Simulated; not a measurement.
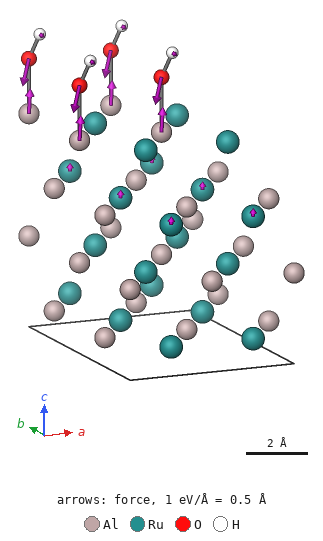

Starting geometry of a slab of composition Al4HRu4O (cut from the Pm-3m phase) with the computed forces as purple arrows. Style: ball-and-stick. Shown: the 2 × 2 repeat of the cell, outlined in the plane, without the vacuum, slightly off an axis.

Case: OH put at a top Al site. The slab is the (1 1 0) face of AlRu with OH on it. 4 atoms are held fixed.

These are results of an electronic-structure code, DFT PBEsol, scalar-relativistic, plane waves, PAW, not measurements. Settings: plane-wave cutoff 420 eV; k-point mesh 10 × 7 × 1; occupations gaussian; smearing width 0.1 eV; no spin polarisation; dipole correction; atoms relaxed in a fixed cell; force threshold 0.03 eV/Å; at most 70 steps.

What follows when this structure is relaxed?

It isn't relaxed: the largest force vector, on the O atom, is 1.98 eV/Å. The final displacements have little in common with the starting forces (cosine between the two patterns 0.18). The H atom moves most: 1.43 Å at 59° to the normal (−c side). Largest moves by element: H 1.43 Å, O 1.07 Å, Al 0.17 Å, Ru 0.13 Å. The lattice vectors keep their values. Among the contacts that change: O–Ru 3.201 → 2.185 Å, Ru–Ru 2.964 → 2.790 Å, Al–Ru 2.578 → 2.676 Å, Al–Ru 2.578 → 2.482 Å. New near contacts form, among them: O–Ru (3.20 → 2.18 Å). Among the angles between lasting bonds that change: Al–O–H 155.6° → 123.2°. The energy falls by 0.788 eV per cell of the calculation in 12 accepted moves (13 points after the start). The largest force component left free by the constraints goes from 1.9 to 0.029 eV/Å. 1 step only repeated the SCF at the same geometry.

Limits of the set-up: the cell has an odd number of electrons but was run without spin polarisation; the periodic images lie only 3.0 Å apart, so the values are limited by the cell's size.

The PBEsol relaxation behind this (10 atoms in its input) took 4.5 min (wall time) on 2 threads of Intel Xeon 6975P-C (Granite Rapids), with a peak memory of 0.88 GiB. Command: `dft run input.yaml --threads 2 --pin off --max-ram 5120MiB --backend cpu --events-out ev --progress --plain --runs-dir out`. The host was shared with other jobs. The program was a development build.
